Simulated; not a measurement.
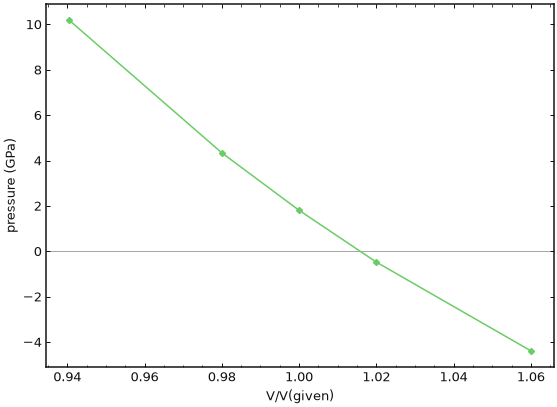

The figure shows the pressure against V/V(given) for ThP, space group Fm-3m (No. 225).

Cell as given: a = 4.120 Å, b = 4.120 Å, c = 4.120 Å, α = 60.00°, β = 60.00°, γ = 60.00°; 2 atoms.

Computed with an electronic-structure code: periodic Kohn-Sham DFT of a crystal at fixed atoms, scaled to the stated factor times the given cell; pressure positive in compression. Level: PBE, no spin-orbit coupling.

- method: frozen-core PAW
- relativity: scalar
- k mesh: 11×11×11
- occupations: Fermi–Dirac
- smearing width: 0.03 eV
- wave cutoff: 420 eV
- PAW set: soft_2

V(given) is 24.73 Å³/atom.

**How does the pressure vary with V/V(given)?**

It falls from 10.2 GPa at V/V(given) 0.941 to −4.4 GPa at 1.060, and changes sign near 1.016.

**What does the calculation give for the volume at zero pressure from a fit of the pressures?**

25.1 Å³/atom.

Keep in mind: no spin-orbit coupling on heavy atoms.

The computed values:

```tsv
V/V(given)	pressure (GPa)
0.941	10.2
0.980	4.3
1.000	1.8
1.020	-0.5
1.060	-4.4
```

Timing: 5 timed runs behind this (inputs of 2 atoms) took 3.6 to 12 s of wall time each (median 3.8 s), on one thread (processor not recorded). The program was a development build.
